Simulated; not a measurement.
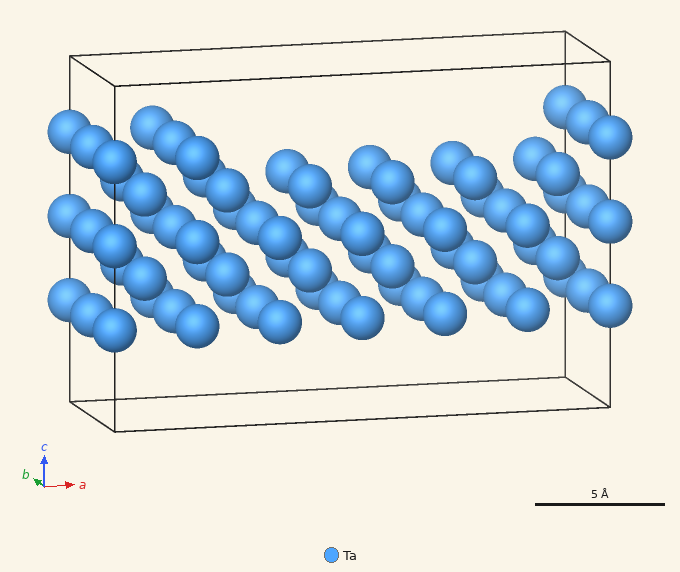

*The starting structure (spheres-only view of the 1 × 2 repeat of the cell, with the vacuum cut short, seen slightly off an axis). An atom can appear more than once, as a periodic image.*

## Geometry relaxation, with input and output: Ta (part 1 of 4)

The run: geometry relaxation of Ta (slab, 26 atoms in the cell). Method and program: DFT PBE, scalar-relativistic, plane waves, PAW, no spin polarisation.

The structure derives from an entry of the Crystallography Open Database. The input holds or restrains some coordinates. It belongs to a series of runs on one base structure; here: stripe over 2 of 6 cells, two steps.

Input file
```yaml
crystal:
  lattice:
    - [19.9127378425, 0.0, 0.0]
    - [0.0, 3.3187896404, 0.0]
    - [0.0, 0.0, 18.6375792808]
  atoms:
    - { symbol: Ta, position: [0.0, 0.0, 0.080482555] }
    - { symbol: Ta, position: [0.0833333333, 0.5, 0.169517445] }
    - { symbol: Ta, position: [0.1666666667, 0.0, 0.080482555] }
    - { symbol: Ta, position: [0.25, 0.5, 0.169517445] }
    - { symbol: Ta, position: [0.3333333333, 0.0, 0.080482555] }
    - { symbol: Ta, position: [0.4166666667, 0.5, 0.169517445] }
    - { symbol: Ta, position: [0.5, 0.0, 0.080482555] }
    - { symbol: Ta, position: [0.5833333333, 0.5, 0.169517445] }
    - { symbol: Ta, position: [0.6666666667, 0.0, 0.080482555] }
    - { symbol: Ta, position: [0.75, 0.5, 0.169517445] }
    - { symbol: Ta, position: [0.8333333333, 0.0, 0.080482555] }
    - { symbol: Ta, position: [0.9166666667, 0.5, 0.169517445] }
    - { symbol: Ta, position: [0.0, 0.0, 0.2585523349] }
    - { symbol: Ta, position: [0.0833333333, 0.5, 0.3475872249] }
    - { symbol: Ta, position: [0.1666666667, 0.0, 0.2585523349] }
    - { symbol: Ta, position: [0.25, 0.5, 0.3475872249] }
    - { symbol: Ta, position: [0.3333333333, 0.0, 0.2585523349] }
    - { symbol: Ta, position: [0.4166666667, 0.5, 0.3475872249] }
    - { symbol: Ta, position: [0.5, 0.0, 0.2585523349] }
    - { symbol: Ta, position: [0.5833333333, 0.5, 0.3475872249] }
    - { symbol: Ta, position: [0.6666666667, 0.0, 0.2585523349] }
    - { symbol: Ta, position: [0.75, 0.5, 0.3475872249] }
    - { symbol: Ta, position: [0.8333333333, 0.0, 0.2585523349] }
    - { symbol: Ta, position: [0.9166666667, 0.5, 0.3475872249] }
    - { symbol: Ta, position: [0.0, 0.0, 0.4366221148] }
    - { symbol: Ta, position: [0.1666666667, 0.0, 0.4366221148] }
basis:
  ecutwfc: 420
kpoints:
  mp_grid: { grid: [2, 10, 1] }
hamiltonian:
  xc: pbe
scf:
  occupations: { method: gaussian, width: 0.1 }
output:
  forces: true
  eigenvalues: true
  populations: true
  write_density: true
  write_potential: true
  elf: true
  volumetric_format: npy
relax:
  adjacent_minimum: "off"
  f_tol: 0.02
  max_steps: 45
  constraints: [{ sites: [0, 1, 2, 3, 4, 5, 6, 7, 8, 9, 10, 11] }]
efield:
  axis: 3
  dipole_correction: true
  ramp_width: 0.04
```

Run as:
```bash
dft run input.yaml --threads 4 --pin off --max-ram 11264MiB --backend cpu --events-out ev --progress --plain --runs-dir out
```

Output
```
Engine: dft, x86_64-unknown-linux-gnu
Pseudopotentials: kind: paw
Pseudopotential: Ta, paw, valence charge 13, recommended cutoff 420 eV (normal), Ta.paw
Functional definition: PBE
  parameter kappa = 0.804
  parameter beta = 0.06672455060314922
  exchange = pbe_x(kappa = kappa, mu = beta*pi^2/3)
  correlation = pbe_c(beta = beta)
Crystal: 26 atoms, lattice volume = 1231.687 Å³
Basis set: ecut = 420 eV, 24159 PW (Γ), exchange–correlation on 270×48×250 points (8 copies of the dense FFT grid, shifted against one another)
Bands: 203, of which v1, the nominal top of the filled ones, is band 169 counted from 1 (168 counted from 0)
Symmetry: 4 space group operations
Space group: Pmm2 (ITA 25), of the structure as read, at distance tolerance 1.1e-4 Å
k-points: 12 of 20
Non-local potential: Ta, projectors of the file, l = 0: 3, l = 1: 2, l = 2: 2, l = 3: 1
PAW form: soft (Blöchl's): semilocal exchange-correlation on the pseudo side does not see the compensation charge
PAW one-centre angular grid: Ta, 590 points (default); XC on 64 Gauss nodes
Initial density: superposition of atomic densities (neutral atoms: chi_scale 0, normalization atom), corrected by the library's trained network
Initial wavefunctions: pseudopotential atomic-orbital guess
Functional: x = pbe(κ = 0.804, μ = 0.2195149727645171), c = pbe(β = 0.06672455060314922)
SCF iter   1: F=—  HF=-258215.427644 eV  |F-HF|=—  |Δ(HF+E_count)|=         —  Δρ=8.31e-3  dr2=1.04e1  ethr=1.77e-3  p=0.073 e·Å  D=1.08e-2 V/Å  ΔV_dip=-0.20 eV  dr2_dipole=2.38e0  V_vac-E_F(+/−)=3.92/4.12 eV  ⟨swp⟩=12.8  Hψ=11515  notcnv=0
efield: sawtooth ramp at fractional position 0.7386 (placed from the atoms, in the widest stretch of the axis that holds none; the zero of the levels goes with the place), width 0.0400; the density the first Hamiltonian is built on has a dipole p = 0.073 e·Å; the dipole correction subtracts the counter field D = 1.08e-2 V/Å, which shifts the + side's vacuum level by -0.20 eV against the − side's; the planar-averaged density in the ramp window peaks in size at 1.9e-4 e/Å³
preconditioner: auto → LDOS  [metal: Δε(μ)=0.006 eV  Ē_g=3.208 eV  σ=0.100 eV  W_gap=0.04  n_scr=214 (ndim 8)  ℏωp=12.1 eV  f_vac=0.487  D(μ)=24.19/eV (n_scr^D=104)  β→1.0]
SCF iter   2: F=—  HF=-258215.282662 eV  |F-HF|=—  |Δ(HF+E_count)|=   1.45e-1  Δρ=6.57e-3  dr2=4.82e0  ethr=1.77e-3  p=0.045 e·Å  D=6.64e-3 V/Å  ΔV_dip=-0.12 eV  dr2_dipole=3.01e-1  V_vac-E_F(+/−)=3.82/3.95 eV  ⟨swp⟩=3.0  Hψ=3861  notcnv=0  defer=190
SCF iter   3: F=—  HF=-258215.032330 eV  |F-HF|=—  |Δ(HF+E_count)|=   2.50e-1  Δρ=1.23e-3  dr2=1.30e-1  ethr=1.43e-3  p=0.049 e·Å  D=7.27e-3 V/Å  ΔV_dip=-0.14 eV  dr2_dipole=9.85e-3  V_vac-E_F(+/−)=3.84/3.98 eV  ⟨swp⟩=2.7  Hψ=3151  notcnv=0  defer=190
SCF iter   4: F=—  HF=-258215.027396 eV  |F-HF|=—  |Δ(HF+E_count)|=   4.93e-3  Δρ=3.57e-4  dr2=6.11e-3  ethr=3.85e-5  p=0.062 e·Å  D=9.17e-3 V/Å  ΔV_dip=-0.17 eV  dr2_dipole=1.24e-4  V_vac-E_F(+/−)=3.81/3.99 eV  ⟨swp⟩=2.4  Hψ=3043  notcnv=0  defer=190
SCF iter   5: F=—  HF=-258215.027474 eV  |F-HF|=—  |Δ(HF+E_count)|=   7.73e-5  Δρ=1.38e-4  dr2=1.10e-3  ethr=1.81e-6  p=0.069 e·Å  D=1.02e-2 V/Å  ΔV_dip=-0.19 eV  dr2_dipole=8.64e-5  V_vac-E_F(+/−)=3.80/3.99 eV  ⟨swp⟩=2.4  Hψ=3381  notcnv=0  defer=190
SCF iter   6: F=—  HF=-258215.027476 eV  |F-HF|=—  |Δ(HF+E_count)|=   2.40e-6  Δρ=4.07e-5  dr2=5.34e-5  ethr=3.26e-7  p=0.073 e·Å  D=1.08e-2 V/Å  ΔV_dip=-0.20 eV  dr2_dipole=3.81e-6  V_vac-E_F(+/−)=3.80/4.00 eV  ⟨swp⟩=2.3  Hψ=3046  notcnv=0  defer=190
SCF iter   7: F=—  HF=-258215.027485 eV  |F-HF|=—  |Δ(HF+E_count)|=   9.37e-6  Δρ=1.69e-5  dr2=1.50e-5  ethr=2.96e-9  p=0.075 e·Å  D=1.11e-2 V/Å  ΔV_dip=-0.21 eV  dr2_dipole=1.22e-6  V_vac-E_F(+/−)=3.80/4.00 eV  ⟨swp⟩=30.2  Hψ=28234  notcnv=0
SCF iter   8: F=-258215.027485 eV  HF=-258215.027486 eV  |F-HF|=2.96e-7  |Δ(HF+E_count)|=   2.62e-7  Δρ=5.23e-6  dr2=1.14e-6  ethr=2.96e-9  p=0.076 e·Å  D=1.12e-2 V/Å  ΔV_dip=-0.21 eV  dr2_dipole=2.00e-9  V_vac-E_F(+/−)=3.80/4.00 eV  ⟨swp⟩=15.6  Hψ=21888  notcnv=0
WARN: efield: at this solve's end the planar-averaged density reaches 6.09e-5 e/Å³ inside the ramp window [0.6849, 0.8322] (bound 1e-5 e/Å³); the window's nearer edge stands 4.63 Å from this solve's nearest atom along the axis. Its work functions, free energy, forces, stress, dipole, levels and responses can be off, and this figure does not tell by how much. A short vacuum, a low `basis.ecutwfc` or `basis.ecutrho_ratio` and negative occupations (`scf.occupations.method`) can put density there. See the manual's quickstart, § The vacuum guard
SCF 1 converged in 8 iterations: F = -258215.027485 eV  dr2 = 1.14e-6
  greatest PAW one-centre occupation: 0.999 electrons in one spin orbital (limit 2), on the Ta atom at site 11 (counted from 0), in its partial waves of l = 0
relax step   1: F+E_penalty+E_count = -258215.02748543 eV  Δ(F+E_penalty+E_count) = +0.000e0 eV  max|allowed force component| = 1.641e0 eV/Å  Δτ_max = 0.0000 Å  (8 SCF iters, dr2 threshold 1.00e-5 eV, accepted)
Initial density: handed on by an earlier stage of this run
Initial wavefunctions: those handed on with the density
iter 1 solved again at ethr=1.78e-3 eV; its pass at ethr=3.10e-3 eV (dr2=6.02e0 eV) is discarded
SCF iter   1: F=—  HF=-258216.029516 eV  |F-HF|=—  |Δ(HF+E_count)|=         —  Δρ=9.54e-3  dr2=6.76e0  ethr=1.78e-3  p=0.076 e·Å  D=1.12e-2 V/Å  ΔV_dip=-0.21 eV  dr2_dipole=1.38e0  V_vac-E_F(+/−)=3.85/4.06 eV  ⟨swp⟩=1.2  Hψ=7832  notcnv=0  defer=175
efield: sawtooth ramp at fractional position 0.7386 (handed on by an earlier solve), width 0.0400; the density the first Hamiltonian is built on has a dipole p = 0.076 e·Å; the dipole correction subtracts the counter field D = 1.12e-2 V/Å, which shifts the + side's vacuum level by -0.21 eV against the − side's; the planar-averaged density in the ramp window peaks in size at 6.4e-5 e/Å³
preconditioner: auto → LDOS  [metal: Δε(μ)=0.034 eV  Ē_g=3.243 eV  σ=0.100 eV  W_gap=0.19  n_scr=214 (ndim 8)  ℏωp=12.1 eV  f_vac=0.493  D(μ)=26.72/eV (n_scr^D=132)  β→1.0]
SCF iter   2: F=—  HF=-258215.690345 eV  |F-HF|=—  |Δ(HF+E_count)|=   3.39e-1  Δρ=4.44e-3  dr2=7.68e-1  ethr=1.78e-3  p=0.134 e·Å  D=1.97e-2 V/Å  ΔV_dip=-0.37 eV  dr2_dipole=4.91e-2  V_vac-E_F(+/−)=3.68/4.04 eV  ⟨swp⟩=3.1  Hψ=3356  notcnv=0  defer=175
SCF iter   3: F=—  HF=-258215.610228 eV  |F-HF|=—  |Δ(HF+E_count)|=   8.01e-2  Δρ=1.52e-3  dr2=1.17e-1  ethr=2.27e-4  p=0.091 e·Å  D=1.33e-2 V/Å  ΔV_dip=-0.25 eV  dr2_dipole=2.58e-3  V_vac-E_F(+/−)=3.77/4.02 eV  ⟨swp⟩=2.6  Hψ=3906  notcnv=0  defer=175
SCF iter   4: F=—  HF=-258215.595650 eV  |F-HF|=—  |Δ(HF+E_count)|=   1.46e-2  Δρ=3.10e-4  dr2=5.51e-3  ethr=3.46e-5  p=0.102 e·Å  D=1.50e-2 V/Å  ΔV_dip=-0.28 eV  dr2_dipole=1.23e-3  V_vac-E_F(+/−)=3.75/4.03 eV  ⟨swp⟩=2.3  Hψ=3249  notcnv=0  defer=175
SCF iter   5: F=—  HF=-258215.595210 eV  |F-HF|=—  |Δ(HF+E_count)|=   4.40e-4  Δρ=1.19e-4  dr2=6.61e-4  ethr=1.63e-6  p=0.103 e·Å  D=1.51e-2 V/Å  ΔV_dip=-0.28 eV  dr2_dipole=3.82e-6  V_vac-E_F(+/−)=3.74/4.03 eV  ⟨swp⟩=2.5  Hψ=3316  notcnv=0  defer=178
SCF iter   6: F=-258215.595217 eV  HF=-258215.595241 eV  |F-HF|=2.43e-5  |Δ(HF+E_count)|=   3.13e-5  Δρ=3.52e-5  dr2=4.37e-5  ethr=2.96e-8  p=0.103 e·Å  D=1.51e-2 V/Å  ΔV_dip=-0.28 eV  dr2_dipole=7.18e-6  V_vac-E_F(+/−)=3.74/4.03 eV  ⟨swp⟩=27.8  Hψ=28306  notcnv=0
WARN: efield: at this solve's end the planar-averaged density reaches 6.38e-5 e/Å³ inside the ramp window [0.6849, 0.8322] (bound 1e-5 e/Å³); the window's nearer edge stands 4.63 Å from this solve's nearest atom along the axis. Its work functions, free energy, forces, stress, dipole, levels and responses can be off, and this figure does not tell by how much. A short vacuum, a low `basis.ecutwfc` or `basis.ecutrho_ratio` and negative occupations (`scf.occupations.method`) can put density there. See the manual's quickstart, § The vacuum guard
SCF 2 converged in 6 iterations: F = -258215.595217 eV  dr2 = 4.37e-5
[... from here on the iterations of each SCF are left out, up to the last one ...]
  Residual-converged pass: ⟨swp⟩=1.0  Hψ=2484  notcnv=0  max |occ|·‖R‖ = 7.0e-9 eV (tolerance 1.0e-8 eV)  dr2=4.37e-5  dr2_onsite=1.43e-7  max |Δocc| = 1.1e-10
relax step   2: F+E_penalty+E_count = -258215.59521714 eV  Δ(F+E_penalty+E_count) = -5.677e-1 eV  max|allowed force component| = 1.444e0 eV/Å  Δτ_max = 0.1961 Å  (6 SCF iters, dr2 threshold 1.00e-4 eV, accepted)
efield: sawtooth ramp at fractional position 0.7386 (handed on by an earlier solve), width 0.0400; the density the first Hamiltonian is built on has a dipole p = 0.103 e·Å; the dipole correction subtracts the counter field D = 1.51e-2 V/Å, which shifts the + side's vacuum level by -0.28 eV against the − side's; the planar-averaged density in the ramp window peaks in size at 6.2e-5 e/Å³
preconditioner: auto → LDOS  [metal: Δε(μ)=0.013 eV  Ē_g=3.300 eV  σ=0.100 eV  W_gap=0.07  n_scr=214 (ndim 8)  ℏωp=12.1 eV  f_vac=0.498  D(μ)=23.78/eV (n_scr^D=100)  β→1.0]
WARN: efield: at this solve's end the planar-averaged density reaches 6.20e-5 e/Å³ inside the ramp window [0.6849, 0.8322] (bound 1e-5 e/Å³); the window's nearer edge stands 4.63 Å from this solve's nearest atom along the axis. Its work functions, free energy, forces, stress, dipole, levels and responses can be off, and this figure does not tell by how much. A short vacuum, a low `basis.ecutwfc` or `basis.ecutrho_ratio` and negative occupations (`scf.occupations.method`) can put density there. See the manual's quickstart, § The vacuum guard
SCF 3 converged in 6 iterations: F = -258215.711744 eV  dr2 = 6.87e-5
relax step   3: F+E_penalty+E_count = -258215.71174413 eV  Δ(F+E_penalty+E_count) = -1.165e-1 eV  max|allowed force component| = 3.290e-1 eV/Å  Δτ_max = 0.1940 Å  (6 SCF iters, dr2 threshold 1.00e-4 eV, accepted)
efield: sawtooth ramp at fractional position 0.7386 (handed on by an earlier solve), width 0.0400; the density the first Hamiltonian is built on has a dipole p = 0.088 e·Å; the dipole correction subtracts the counter field D = 1.30e-2 V/Å, which shifts the + side's vacuum level by -0.24 eV against the − side's; the planar-averaged density in the ramp window peaks in size at 6.2e-5 e/Å³
eigensolver tolerance schedule calibrated: the retry pair's looser diagonalisation under-reported the residual by θ = 0.12 (0.13/decade); ethr = c·dr2/N_el runs at the constant in force after the calibration composes with the one it found (an armed cap, an earlier calibration), c = 5.6e-2
preconditioner: auto → LDOS  [metal: Δε(μ)=0.011 eV  Ē_g=3.231 eV  σ=0.100 eV  W_gap=0.06  n_scr=214 (ndim 8)  ℏωp=12.1 eV  f_vac=0.495  D(μ)=26.67/eV (n_scr^D=132)  β→1.0]
WARN: efield: at this solve's end the planar-averaged density reaches 6.24e-5 e/Å³ inside the ramp window [0.6849, 0.8322] (bound 1e-5 e/Å³); the window's nearer edge stands 4.63 Å from this solve's nearest atom along the axis. Its work functions, free energy, forces, stress, dipole, levels and responses can be off, and this figure does not tell by how much. A short vacuum, a low `basis.ecutwfc` or `basis.ecutrho_ratio` and negative occupations (`scf.occupations.method`) can put density there. See the manual's quickstart, § The vacuum guard
SCF 4 converged in 7 iterations: F = -258215.718593 eV  dr2 = 1.26e-6
relax step   4: F+E_penalty+E_count = -258215.71859330 eV  Δ(F+E_penalty+E_count) = -6.849e-3 eV  max|allowed force component| = 2.362e-1 eV/Å  Δτ_max = 0.0927 Å  (7 SCF iters, dr2 threshold 6.77e-6 eV, accepted)
efield: sawtooth ramp at fractional position 0.7386 (handed on by an earlier solve), width 0.0400; the density the first Hamiltonian is built on has a dipole p = 0.075 e·Å; the dipole correction subtracts the counter field D = 1.10e-2 V/Å, which shifts the + side's vacuum level by -0.21 eV against the − side's; the planar-averaged density in the ramp window peaks in size at 6.3e-5 e/Å³
preconditioner: auto → LDOS  [metal: Δε(μ)=0.005 eV  Ē_g=3.229 eV  σ=0.100 eV  W_gap=0.03  n_scr=214 (ndim 8)  ℏωp=12.1 eV  f_vac=0.494  D(μ)=25.79/eV (n_scr^D=124)  β→1.0]
WARN: efield: at this solve's end the planar-averaged density reaches 6.27e-5 e/Å³ inside the ramp window [0.6849, 0.8322] (bound 1e-5 e/Å³); the window's nearer edge stands 4.63 Å from this solve's nearest atom along the axis. Its work functions, free energy, forces, stress, dipole, levels and responses can be off, and this figure does not tell by how much. A short vacuum, a low `basis.ecutwfc` or `basis.ecutrho_ratio` and negative occupations (`scf.occupations.method`) can put density there. See the manual's quickstart, § The vacuum guard
SCF 5 converged in 7 iterations: F = -258215.737083 eV  dr2 = 5.52e-7
relax step   5: F+E_penalty+E_count = -258215.73708254 eV  Δ(F+E_penalty+E_count) = -1.849e-2 eV  max|allowed force component| = 4.222e-2 eV/Å  Δτ_max = 0.0514 Å  (7 SCF iters, dr2 threshold 3.49e-6 eV, accepted)
SCF iter   1: F=—  HF=-258215.739207 eV  |F-HF|=—  |Δ(HF+E_count)|=         —  Δρ=4.86e-4  dr2=1.28e-2  ethr=4.66e-5  p=0.086 e·Å  D=1.26e-2 V/Å  ΔV_dip=-0.23 eV  dr2_dipole=1.05e-4  V_vac-E_F(+/−)=3.78/4.01 eV  ⟨swp⟩=2.0  Hψ=3353  notcnv=0  defer=31
efield: sawtooth ramp at fractional position 0.7386 (handed on by an earlier solve), width 0.0400; the density the first Hamiltonian is built on has a dipole p = 0.086 e·Å; the dipole correction subtracts the counter field D = 1.26e-2 V/Å, which shifts the + side's vacuum level by -0.23 eV against the − side's; the planar-averaged density in the ramp window peaks in size at 6.3e-5 e/Å³
preconditioner: auto → LDOS  [metal: Δε(μ)=0.004 eV  Ē_g=3.236 eV  σ=0.100 eV  W_gap=0.02  n_scr=214 (ndim 8)  ℏωp=12.1 eV  f_vac=0.495  D(μ)=25.54/eV (n_scr^D=124)  β→1.0]
SCF iter   2: F=—  HF=-258215.738544 eV  |F-HF|=—  |Δ(HF+E_count)|=   6.63e-4  Δρ=2.62e-4  dr2=3.00e-3  ethr=3.79e-6  p=0.089 e·Å  D=1.31e-2 V/Å  ΔV_dip=-0.24 eV  dr2_dipole=3.30e-5  V_vac-E_F(+/−)=3.77/4.01 eV  ⟨swp⟩=2.0  Hψ=3566  notcnv=0  defer=32
SCF iter   3: F=—  HF=-258215.738262 eV  |F-HF|=—  |Δ(HF+E_count)|=   2.83e-4  Δρ=7.80e-5  dr2=3.40e-4  ethr=8.88e-7  p=0.088 e·Å  D=1.29e-2 V/Å  ΔV_dip=-0.24 eV  dr2_dipole=6.83e-7  V_vac-E_F(+/−)=3.77/4.01 eV  ⟨swp⟩=2.3  Hψ=3662  notcnv=0  defer=32
SCF iter   4: F=—  HF=-258215.738229 eV  |F-HF|=—  |Δ(HF+E_count)|=   3.30e-5  Δρ=1.97e-5  dr2=1.80e-5  ethr=1.01e-7  p=0.088 e·Å  D=1.30e-2 V/Å  ΔV_dip=-0.24 eV  dr2_dipole=6.86e-7  V_vac-E_F(+/−)=3.77/4.01 eV  ⟨swp⟩=2.8  Hψ=3560  notcnv=0  defer=32
SCF iter   5: F=—  HF=-258215.738033 eV  |F-HF|=—  |Δ(HF+E_count)|=   1.95e-4  Δρ=7.10e-6  dr2=1.92e-6  ethr=5.34e-9  p=0.088 e·Å  D=1.30e-2 V/Å  ΔV_dip=-0.24 eV  dr2_dipole=9.97e-9  V_vac-E_F(+/−)=3.77/4.01 eV  ⟨swp⟩=2.2  Hψ=3393  notcnv=0  defer=32
SCF iter   6: F=—  HF=-258215.738034 eV  |F-HF|=—  |Δ(HF+E_count)|=   1.31e-7  Δρ=2.47e-6  dr2=2.16e-7  ethr=5.67e-10  p=0.088 e·Å  D=1.30e-2 V/Å  ΔV_dip=-0.24 eV  dr2_dipole=8.17e-9  V_vac-E_F(+/−)=3.77/4.01 eV  ⟨swp⟩=2.9  Hψ=3182  notcnv=0  defer=32
SCF iter   7: F=-258215.738034 eV  HF=-258215.738034 eV  |F-HF|=2.01e-9  |Δ(HF+E_count)|=   3.58e-8  Δρ=8.11e-7  dr2=2.10e-8  ethr=2.96e-11  p=0.088 e·Å  D=1.30e-2 V/Å  ΔV_dip=-0.24 eV  dr2_dipole=1.02e-9  V_vac-E_F(+/−)=3.77/4.01 eV  ⟨swp⟩=20.3  Hψ=20422  notcnv=0
WARN: efield: at this solve's end the planar-averaged density reaches 6.26e-5 e/Å³ inside the ramp window [0.6849, 0.8322] (bound 1e-5 e/Å³); the window's nearer edge stands 4.63 Å from this solve's nearest atom along the axis. Its work functions, free energy, forces, stress, dipole, levels and responses can be off, and this figure does not tell by how much. A short vacuum, a low `basis.ecutwfc` or `basis.ecutrho_ratio` and negative occupations (`scf.occupations.method`) can put density there. See the manual's quickstart, § The vacuum guard
SCF 6 converged in 7 iterations: F = -258215.738034 eV  dr2 = 2.10e-8
relax step   6: F+E_penalty+E_count = -258215.73803361 eV  Δ(F+E_penalty+E_count) = -9.511e-4 eV  max|allowed force component| = 1.486e-2 eV/Å  Δτ_max = 0.0109 Å  (7 SCF iters, accepted)
```

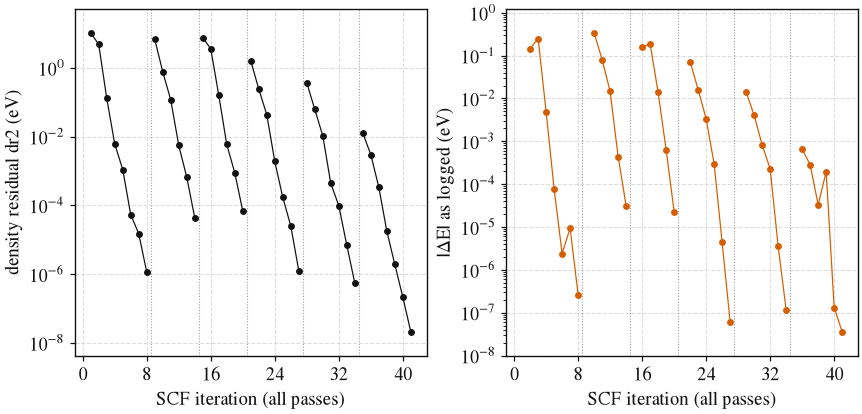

*Convergence of the self-consistent field: density residual dr2 and size of the energy change against the SCF iteration. The dotted lines part the SCF passes of the relaxation: geometry steps, rejected trials and re-solves on a re-selected basis.*

The 6 passes take 6 to 8 iterations each, 41 in all.

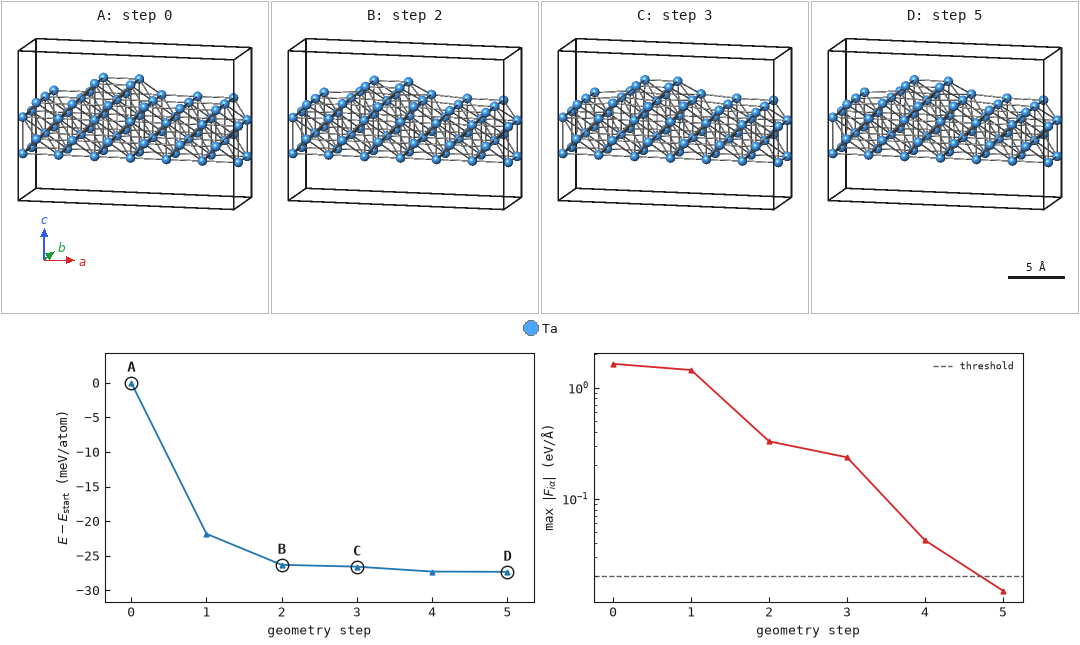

*Frames of the restrained relaxation (ball-and-stick view of the 1 × 2 repeat of the cell, with the vacuum cut short (origin shifted), seen slightly off an axis) above the curves, on which the letters mark them (the first geometry is step 0 here and step 1 in the log).*

Cost: a run of the PBE relaxation behind this (26 atoms in its input) took 16 min of wall time on 4 threads of Intel Xeon at 2.5 GHz (Skylake/Cascade Lake), with a peak memory of 5.3 GiB. The host was shared with other jobs. The program was a development build.
